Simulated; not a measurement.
**Run report: Ti$_{35}$ReO$_{18}$, geometry relaxation (part 5 of 5)**

The same run, continued: Ti$_{35}$ReO$_{18}$ (defect cell, 54 atoms in the cell); DFT PBE, scalar-relativistic, plane waves, PAW, spin-polarised; cutoff 420 eV, 1×2×2 k-mesh, Gaussian smearing of 0.05 eV, collinear spins. The structure derives from a Materials Project entry.

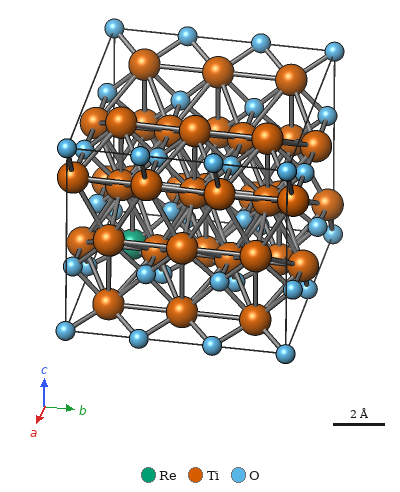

Fig. 1: The geometry at step 10 of the log (ball-and-stick view of the cell of the calculation, seen at an oblique angle).

Trajectory as extended XYZ, continued:
```
54
Lattice="9.2991 0.0000 0.0000 0.0000 8.8131 0.0000 -0.2847 0.0000 8.1982" Properties=species:S:1:pos:R:3:forces:R:3 step=8 energy=-108616.32406
Re    3.3973    1.4689    0.6291   -0.1197   0.0157   0.0302
Ti    3.4185    4.4094    0.6751    0.0454  -0.0620   0.0448
Ti    3.4203    7.3412    0.6788    0.0331   0.1193   0.0258
Ti    8.1003    1.4692    0.6818    0.0453   0.0112   0.0569
Ti    8.1000    4.4150    0.6733   -0.0548  -0.0339   0.0645
Ti    8.0979    7.3402    0.6736   -0.0066  -0.0021   0.0405
Ti    1.0016    1.4701    4.6914   -0.1870   0.0439   0.0065
Ti    0.9941    4.4032    4.6923   -0.1788   0.0025   0.0097
Ti    0.9979    7.3521    4.6901   -0.2208  -0.0306   0.0082
Ti    5.6506    1.4671    4.7098   -0.0736   0.0211  -0.0949
Ti    5.6520    4.4080    4.6961   -0.1031   0.0314   0.0238
Ti    5.6561    7.3470    4.6948   -0.1224  -0.0452   0.0513
Ti    1.0290    1.4692    7.4786    0.0902   0.0544   0.0929
Ti    0.9911    4.4184    7.4641   -0.0592  -0.0504   0.0713
Ti    0.9917    7.3371    7.4654   -0.0543   0.0031   0.1001
Ti    5.6099    1.4683    7.5218   -0.1192  -0.0011  -0.0143
Ti    5.6329    4.4276    7.5123   -0.0601  -0.0005  -0.1088
Ti    5.6355    7.3254    7.5098   -0.1013   0.0303  -0.0622
Ti    3.3406    1.4759    3.5098    0.0182  -0.0585  -0.2703
Ti    3.3377    4.4159    3.5083   -0.0038  -0.0209  -0.1820
Ti    3.3419    7.3359    3.5081   -0.0294   0.0696  -0.1989
Ti    8.0078    1.4697    3.5608    0.1127   0.0044  -0.1450
Ti    8.0057    4.4028    3.5421    0.1214  -0.0051  -0.1370
Ti    8.0065    7.3510    3.5393    0.1410  -0.0189  -0.1024
Ti    3.2492   -0.0178    5.9465    0.2874   0.0427   0.2866
Ti    3.2627    2.9586    5.9467    0.1589  -0.0397   0.2803
Ti    3.2524    5.8768    5.9927    0.2454   0.0023   0.1043
Ti    7.8587   -0.0072    6.1291    0.0481   0.0661   0.1012
Ti    7.8393    2.9462    6.1352    0.1200  -0.0505   0.0953
Ti    7.9090    5.8758    6.0832    0.0404   0.0003   0.1006
Ti    1.0738   -0.0068    1.9726   -0.0184   0.0040  -0.0863
Ti    1.0760    2.9494    1.9662   -0.1503  -0.0150  -0.0459
Ti    1.0870    5.8790    1.9779   -0.1530  -0.0105  -0.2578
Ti    5.8731   -0.0181    2.0203   -0.1630   0.0441  -0.1344
Ti    5.8718    2.9524    2.0214   -0.1176   0.0041  -0.1663
Ti    5.8559    5.8762    2.0174   -0.1612  -0.0053  -0.1594
O     3.0617    0.0047    2.1094   -0.0458  -0.0851   0.1006
O     3.0542    2.9415    2.1043    0.0498   0.0373   0.1145
O     3.0828    5.8749    2.1215    0.1156   0.0079   0.0019
O     7.9095    0.0090    2.1293    0.0321  -0.0238   0.0253
O     7.9162    2.9295    2.1294   -0.0286   0.0532   0.0251
O     7.8772    5.8767    2.1313    0.0721  -0.0070   0.0777
O     1.1104    0.0050    6.0758    0.0348  -0.0280  -0.0270
O     1.1215    2.9368    6.0740    0.0576   0.0034   0.0139
O     1.0245    5.8788    6.0656    0.1229  -0.0172  -0.0760
O     5.6311   -0.0039    6.1108   -0.0484  -0.0457  -0.0157
O     5.6301    2.9425    6.1101   -0.0554   0.0269  -0.0135
O     5.6041    5.8777    6.0915    0.0402  -0.0029  -0.0639
O     0.0703    0.0018    0.0477    0.0583   0.0059   0.0591
O     0.0649    2.9381    0.0404    0.0954  -0.0011   0.0444
O     0.0884    5.8771    0.0951    0.0512   0.0162   0.0943
O     4.8364   -0.0297    0.3023    0.0564  -0.0592   0.0156
O     4.8358    2.9723    0.2986    0.0540  -0.0139   0.0682
O     4.7805    5.8756    0.2492    0.0796   0.0124   0.1262
54
Lattice="9.2991 0.0000 0.0000 0.0000 8.8131 0.0000 -0.2847 0.0000 8.1982" Properties=species:S:1:pos:R:3:forces:R:3 step=9 energy=-108616.37111
Re    3.3778    1.4709    0.6461   -0.0170  -0.0046  -0.0023
Ti    3.4125    4.4054    0.6893   -0.0276   0.0182  -0.0491
Ti    3.4122    7.3464    0.6888   -0.0251  -0.0221  -0.0523
Ti    8.0962    1.4699    0.6846   -0.0374  -0.0031  -0.0002
Ti    8.0868    4.4122    0.6749   -0.0207  -0.0300   0.0030
Ti    8.0873    7.3424    0.6750   -0.0263   0.0392   0.0110
Ti    0.9957    1.4719    4.7033    0.0450  -0.0129  -0.0097
Ti    0.9878    4.4041    4.7021    0.0460   0.0067   0.0219
Ti    0.9859    7.3504    4.7016    0.0586  -0.0053   0.0240
Ti    5.6530    1.4717    4.6907   -0.0071  -0.0228   0.0166
Ti    5.6525    4.4065    4.6882    0.0165   0.0101   0.0484
Ti    5.6503    7.3468    4.6882    0.0226  -0.0007   0.0373
Ti    1.0406    1.4711    7.4794    0.0548  -0.0040   0.0519
Ti    0.9960    4.4159    7.4635    0.0352  -0.0028   0.0272
Ti    0.9963    7.3387    7.4629    0.0311   0.0008   0.0249
Ti    5.5959    1.4689    7.5219   -0.0155   0.0013  -0.0381
Ti    5.6218    4.4246    7.5053    0.0014   0.0088  -0.0340
Ti    5.6220    7.3290    7.5071    0.0076  -0.0090  -0.0536
Ti    3.3334    1.4671    3.4885    0.0232   0.0297   0.0524
Ti    3.3293    4.4162    3.4933    0.0315  -0.0100   0.0894
Ti    3.3260    7.3360    3.4924    0.0510   0.0001   0.0977
Ti    8.0180    1.4709    3.5495   -0.0102  -0.0011   0.0900
Ti    8.0157    4.4045    3.5372   -0.0209  -0.0052   0.0816
Ti    8.0150    7.3482    3.5373   -0.0255   0.0129   0.0781
Ti    3.2989   -0.0083    5.9868   -0.0600  -0.0470  -0.1011
Ti    3.2993    2.9509    5.9846   -0.0520   0.0316  -0.0934
Ti    3.2950    5.8761    6.0050   -0.0452   0.0052  -0.0841
Ti    7.8532    0.0039    6.1826   -0.0396  -0.0300  -0.1020
Ti    7.8498    2.9370    6.1886   -0.0434   0.0298  -0.1056
Ti    7.8835    5.8764    6.1553   -0.0627   0.0025  -0.1109
Ti    1.0422   -0.0098    1.9661   -0.0008   0.0122  -0.0490
Ti    1.0400    2.9514    1.9688    0.0452  -0.0244  -0.0681
Ti    1.0482    5.8760    1.9438    0.0424   0.0074  -0.0011
Ti    5.8672   -0.0123    2.0138    0.0231  -0.0069  -0.0372
Ti    5.8680    2.9523    2.0118    0.0287   0.0060  -0.0106
Ti    5.8491    5.8764    2.0080    0.0195   0.0038  -0.0299
O     3.0363   -0.0056    2.1180    0.0132  -0.0096  -0.0167
O     3.0404    2.9446    2.1220   -0.0282   0.0081  -0.0373
O     3.0794    5.8755    2.1249   -0.0460   0.0026  -0.0457
O     7.9315    0.0059    2.1275    0.0156  -0.0059  -0.0161
O     7.9345    2.9350    2.1256    0.0177   0.0009  -0.0060
O     7.9113    5.8769    2.1302    0.0235  -0.0024  -0.0016
O     1.1626    0.0031    6.0744   -0.0118   0.0135   0.0678
O     1.1705    2.9386    6.0754   -0.0171  -0.0065   0.0595
O     1.1223    5.8771    6.0632   -0.0010   0.0033   0.0561
O     5.6235   -0.0015    6.1021   -0.0090   0.0221   0.0373
O     5.6252    2.9405    6.1032   -0.0089  -0.0053   0.0331
O     5.6237    5.8777    6.0818    0.0001  -0.0069   0.0357
O     0.0449    0.0036   -0.0029   -0.0206   0.0006   0.0220
O     0.0400    2.9374   -0.0118   -0.0172  -0.0010   0.0403
O     0.0500    5.8778    0.0241   -0.0066  -0.0086   0.0060
O     4.8231   -0.0318    0.3011    0.0316   0.0296   0.0266
O     4.8249    2.9710    0.3019    0.0181  -0.0205   0.0023
O     4.7788    5.8760    0.2556    0.0053   0.0015   0.0197
54
Lattice="9.2991 0.0000 0.0000 0.0000 8.8131 0.0000 -0.2847 0.0000 8.1982" Properties=species:S:1:pos:R:3:forces:R:3 step=10 energy=-108616.37563
Re    3.3846    1.4703    0.6422    0.0193   0.0133   0.0034
Ti    3.4199    4.4053    0.6831   -0.0196   0.0073   0.0069
Ti    3.4200    7.3476    0.6830   -0.0261  -0.0210  -0.0003
Ti    8.0959    1.4698    0.6826    0.0268  -0.0023   0.0013
Ti    8.0883    4.4113    0.6737    0.0438   0.0098  -0.0049
Ti    8.0892    7.3434    0.6738    0.0348  -0.0089   0.0017
Ti    0.9967    1.4711    4.7064   -0.0188  -0.0125  -0.0085
Ti    0.9880    4.4037    4.7066   -0.0021  -0.0069  -0.0124
Ti    0.9884    7.3494    4.7062   -0.0001   0.0147  -0.0102
Ti    5.6469    1.4703    4.6913    0.0058   0.0022   0.0109
Ti    5.6492    4.4084    4.6905    0.0070  -0.0211   0.0060
Ti    5.6495    7.3460    4.6896    0.0060   0.0162   0.0052
Ti    1.0447    1.4709    7.4858   -0.0253  -0.0155  -0.0251
Ti    0.9988    4.4150    7.4679   -0.0067   0.0085  -0.0266
Ti    0.9988    7.3381    7.4675   -0.0064   0.0061  -0.0253
Ti    5.5932    1.4695    7.5189    0.0151   0.0068   0.0315
Ti    5.6214    4.4254    7.5031   -0.0046  -0.0057   0.0467
Ti    5.6226    7.3294    7.5047   -0.0002  -0.0030   0.0194
Ti    3.3314    1.4687    3.4861    0.0129   0.0098   0.0212
Ti    3.3289    4.4155    3.4918    0.0037   0.0166   0.0233
Ti    3.3273    7.3364    3.4914    0.0254  -0.0181   0.0354
Ti    8.0192    1.4706    3.5577   -0.0072  -0.0001  -0.0079
Ti    8.0163    4.4043    3.5451   -0.0012   0.0025  -0.0096
Ti    8.0172    7.3493    3.5442   -0.0129   0.0012  -0.0117
Ti    3.2956   -0.0154    5.9620   -0.0453   0.0036   0.0141
Ti    3.2923    2.9543    5.9582    0.0021   0.0087   0.0355
Ti    3.3001    5.8754    5.9800   -0.1045   0.0076   0.0199
Ti    7.8468    0.0013    6.1580   -0.0083  -0.0013   0.0043
Ti    7.8410    2.9408    6.1631   -0.0095  -0.0088   0.0019
Ti    7.8861    5.8768    6.1247   -0.0228  -0.0021   0.0058
Ti    1.0450   -0.0101    1.9552   -0.0071   0.0056   0.0383
Ti    1.0415    2.9493    1.9554    0.0208   0.0014   0.0368
Ti    1.0562    5.8761    1.9360   -0.0081   0.0057   0.0680
Ti    5.8762   -0.0134    2.0125    0.0434   0.0009   0.0721
Ti    5.8793    2.9560    2.0127    0.0256  -0.0161   0.0848
Ti    5.8599    5.8778    2.0050    0.0137  -0.0046   0.0497
O     3.0336   -0.0062    2.1137    0.0186  -0.0033   0.0048
O     3.0318    2.9452    2.1153    0.0148   0.0033  -0.0120
O     3.0694    5.8759    2.1170    0.0244  -0.0032   0.0267
O     7.9317    0.0059    2.1302    0.0150   0.0084   0.0038
O     7.9346    2.9354    2.1295    0.0234  -0.0134   0.0016
O     7.9078    5.8766    2.1354    0.0357   0.0070  -0.0155
O     1.1510    0.0039    6.0840    0.0265  -0.0068  -0.0330
O     1.1603    2.9369    6.0849    0.0054   0.0044  -0.0422
O     1.0984    5.8764    6.0712    0.0422   0.0026  -0.0122
O     5.6011   -0.0013    6.1047    0.0163   0.0095  -0.0177
O     5.6012    2.9411    6.1059    0.0223  -0.0067  -0.0265
O     5.5955    5.8780    6.0851    0.0343  -0.0028  -0.0022
O     0.0549    0.0043    0.0179    0.0017  -0.0065  -0.0034
O     0.0510    2.9364    0.0108    0.0010   0.0044   0.0082
O     0.0638    5.8769    0.0513   -0.0162  -0.0011  -0.0297
O     4.8418   -0.0286    0.3223   -0.0818   0.0103  -0.1108
O     4.8450    2.9690    0.3270   -0.1022  -0.0011  -0.1488
O     4.7958    5.8771    0.2797   -0.0505  -0.0059  -0.0928
54
Lattice="9.2991 0.0000 0.0000 0.0000 8.8131 0.0000 -0.2847 0.0000 8.1982" Properties=species:S:1:pos:R:3:forces:R:3 step=11 energy=-108616.38418
Re    3.3797    1.4701    0.6465    0.0079   0.0048  -0.0130
Ti    3.4143    4.4073    0.6845    0.0000  -0.0051  -0.0024
Ti    3.4144    7.3461    0.6843   -0.0008   0.0034   0.0027
Ti    8.0965    1.4699    0.6838    0.0094   0.0021   0.0012
Ti    8.0890    4.4104    0.6746    0.0001  -0.0067   0.0074
Ti    8.0887    7.3434    0.6746    0.0012   0.0059   0.0044
Ti    0.9977    1.4705    4.7049   -0.0010   0.0018   0.0032
Ti    0.9878    4.4037    4.7065    0.0017   0.0004   0.0049
Ti    0.9880    7.3498    4.7065   -0.0017  -0.0048   0.0002
Ti    5.6484    1.4702    4.6913    0.0075   0.0015   0.0051
Ti    5.6497    4.4064    4.6905    0.0029   0.0068   0.0136
Ti    5.6500    7.3471    4.6897    0.0012  -0.0048   0.0227
Ti    1.0429    1.4702    7.4863   -0.0027  -0.0003  -0.0190
Ti    0.9978    4.4156    7.4654   -0.0158  -0.0068   0.0075
Ti    0.9981    7.3382    7.4654   -0.0173   0.0041   0.0068
Ti    5.5953    1.4699    7.5216   -0.0180   0.0041  -0.0188
Ti    5.6202    4.4241    7.5067   -0.0066  -0.0059  -0.0190
Ti    5.6202    7.3302    7.5062   -0.0070   0.0026  -0.0156
Ti    3.3351    1.4704    3.4880   -0.0129  -0.0026   0.0022
Ti    3.3306    4.4164    3.4948   -0.0016   0.0027   0.0114
Ti    3.3309    7.3360    3.4944   -0.0017  -0.0017   0.0134
Ti    8.0186    1.4703    3.5576    0.0010  -0.0008   0.0107
Ti    8.0150    4.4046    3.5443    0.0125   0.0012   0.0135
Ti    8.0147    7.3490    3.5441    0.0156  -0.0007   0.0132
Ti    3.2929   -0.0138    5.9674    0.0040  -0.0122   0.0038
Ti    3.2935    2.9542    5.9689   -0.0013   0.0118  -0.0069
Ti    3.2886    5.8759    5.9871   -0.0044   0.0058  -0.0105
Ti    7.8444    0.0019    6.1661   -0.0005  -0.0182  -0.0196
Ti    7.8415    2.9391    6.1680    0.0070   0.0124  -0.0216
Ti    7.8676    5.8762    6.1400   -0.0162   0.0052  -0.0146
Ti    1.0429   -0.0103    1.9621    0.0101   0.0134  -0.0149
Ti    1.0420    2.9496    1.9612    0.0067  -0.0071  -0.0078
Ti    1.0502    5.8774    1.9443   -0.0059  -0.0043  -0.0178
Ti    5.8762   -0.0126    2.0109   -0.0080  -0.0020  -0.0057
Ti    5.8771    2.9537    2.0114   -0.0102  -0.0015  -0.0100
Ti    5.8589    5.8771    2.0044   -0.0083  -0.0014   0.0002
O     3.0385   -0.0067    2.1165   -0.0115  -0.0136   0.0114
O     3.0372    2.9468    2.1155   -0.0062   0.0129   0.0167
O     3.0748    5.8760    2.1215   -0.0130   0.0043   0.0028
O     7.9381    0.0061    2.1305   -0.0087  -0.0007   0.0059
O     7.9400    2.9343    2.1305   -0.0136   0.0026   0.0027
O     7.9196    5.8769    2.1334    0.0035  -0.0011   0.0028
O     1.1605    0.0046    6.0803   -0.0060   0.0010   0.0220
O     1.1627    2.9360    6.0808   -0.0049  -0.0010   0.0173
O     1.1266    5.8767    6.0685    0.0146   0.0016   0.0069
O     5.6099    0.0007    6.1045    0.0092  -0.0020   0.0019
O     5.6100    2.9399    6.1049    0.0119  -0.0032   0.0050
O     5.6169    5.8771    6.0848    0.0056   0.0007   0.0150
O     0.0487    0.0029    0.0083    0.0116   0.0018  -0.0124
O     0.0476    2.9372    0.0059    0.0104  -0.0017  -0.0070
O     0.0517    5.8770    0.0285    0.0165   0.0010  -0.0058
O     4.8285   -0.0266    0.3085    0.0154  -0.0215  -0.0010
O     4.8297    2.9678    0.3094    0.0095   0.0139  -0.0018
O     4.7850    5.8768    0.2651    0.0090   0.0015  -0.0097
54
Lattice="9.2991 0.0000 0.0000 0.0000 8.8131 0.0000 -0.2847 0.0000 8.1982" Properties=species:S:1:pos:R:3:forces:R:3 step=12 energy=-108616.38418
Re    3.3797    1.4701    0.6465    0.0081   0.0048  -0.0128
Ti    3.4143    4.4073    0.6845    0.0002  -0.0052  -0.0021
Ti    3.4144    7.3461    0.6843   -0.0005   0.0035   0.0030
Ti    8.0965    1.4699    0.6838    0.0092   0.0020   0.0018
Ti    8.0890    4.4104    0.6746    0.0000  -0.0067   0.0078
Ti    8.0887    7.3434    0.6746    0.0011   0.0060   0.0048
Ti    0.9977    1.4705    4.7049   -0.0005   0.0018   0.0027
Ti    0.9878    4.4037    4.7065    0.0022   0.0005   0.0046
Ti    0.9880    7.3498    4.7065   -0.0012  -0.0048  -0.0001
Ti    5.6484    1.4702    4.6913    0.0070   0.0014   0.0044
Ti    5.6497    4.4064    4.6905    0.0024   0.0068   0.0131
Ti    5.6500    7.3471    4.6897    0.0007  -0.0048   0.0222
Ti    1.0429    1.4702    7.4863   -0.0024  -0.0003  -0.0185
Ti    0.9978    4.4156    7.4654   -0.0156  -0.0067   0.0078
Ti    0.9981    7.3382    7.4654   -0.0171   0.0040   0.0071
Ti    5.5953    1.4699    7.5216   -0.0183   0.0041  -0.0184
Ti    5.6202    4.4241    7.5067   -0.0069  -0.0059  -0.0186
Ti    5.6202    7.3302    7.5062   -0.0073   0.0026  -0.0152
Ti    3.3351    1.4704    3.4880   -0.0126  -0.0026   0.0019
Ti    3.3306    4.4164    3.4948   -0.0015   0.0026   0.0112
Ti    3.3309    7.3360    3.4944   -0.0015  -0.0016   0.0132
Ti    8.0186    1.4703    3.5576    0.0007  -0.0008   0.0101
Ti    8.0150    4.4046    3.5443    0.0123   0.0011   0.0128
Ti    8.0147    7.3490    3.5441    0.0154  -0.0006   0.0125
Ti    3.2929   -0.0138    5.9674    0.0042  -0.0123   0.0036
Ti    3.2935    2.9542    5.9689   -0.0011   0.0118  -0.0071
Ti    3.2886    5.8759    5.9871   -0.0043   0.0058  -0.0105
Ti    7.8444    0.0019    6.1661   -0.0006  -0.0182  -0.0196
Ti    7.8415    2.9391    6.1680    0.0069   0.0124  -0.0215
Ti    7.8676    5.8762    6.1400   -0.0162   0.0052  -0.0145
Ti    1.0429   -0.0103    1.9621    0.0104   0.0135  -0.0148
Ti    1.0420    2.9496    1.9612    0.0070  -0.0071  -0.0077
Ti    1.0502    5.8774    1.9443   -0.0057  -0.0042  -0.0178
Ti    5.8762   -0.0126    2.0109   -0.0081  -0.0019  -0.0056
Ti    5.8771    2.9537    2.0114   -0.0104  -0.0016  -0.0099
Ti    5.8589    5.8771    2.0044   -0.0083  -0.0014   0.0002
O     3.0385   -0.0067    2.1165   -0.0118  -0.0138   0.0113
O     3.0372    2.9468    2.1155   -0.0065   0.0132   0.0166
O     3.0748    5.8760    2.1215   -0.0132   0.0043   0.0026
O     7.9381    0.0061    2.1305   -0.0085  -0.0008   0.0060
O     7.9400    2.9343    2.1305   -0.0134   0.0026   0.0028
O     7.9196    5.8769    2.1334    0.0037  -0.0011   0.0029
O     1.1605    0.0046    6.0803   -0.0064   0.0011   0.0220
O     1.1627    2.9360    6.0808   -0.0053  -0.0011   0.0173
O     1.1266    5.8767    6.0685    0.0140   0.0016   0.0068
O     5.6099    0.0007    6.1045    0.0096  -0.0020   0.0019
O     5.6100    2.9399    6.1049    0.0123  -0.0031   0.0050
O     5.6169    5.8771    6.0848    0.0060   0.0007   0.0149
O     0.0487    0.0029    0.0083    0.0115   0.0019  -0.0129
O     0.0476    2.9372    0.0059    0.0103  -0.0017  -0.0075
O     0.0517    5.8770    0.0285    0.0164   0.0010  -0.0062
O     4.8285   -0.0266    0.3085    0.0154  -0.0217  -0.0015
O     4.8297    2.9678    0.3094    0.0095   0.0141  -0.0023
O     4.7850    5.8768    0.2651    0.0089   0.0015  -0.0100
```

Key numbers:

```json
{"quantity": "outcome", "value": "converged"}
{"quantity": "electrons treated", "value": "543"}
{"quantity": "free energy", "value": "−108616.3842 eV"}
{"quantity": "Fermi energy", "value": "15.083 eV"}
{"quantity": "net moment of the cell", "value": "0.00 μB"}
{"quantity": "integrated absolute moment", "value": "0.00 μB"}
{"quantity": "final volume", "value": "671.88 Å³"}
{"quantity": "largest force (length of the vector) at the end", "value": "0.027 eV/Å"}
{"quantity": "wall time", "value": "7 min (CPU time 54 min)"}
{"quantity": "peak memory", "value": "6.8 GiB"}
```

Remarks:

The program warns: starting moments were lost or changed. Spin–orbit coupling is left out, which matters for Re. The k-point mesh may be coarse for a cell of this size, so the results may not be converged.

Hardware used: 8 threads of Arm Neoverse V2. The host was shared, and the program was a development build.
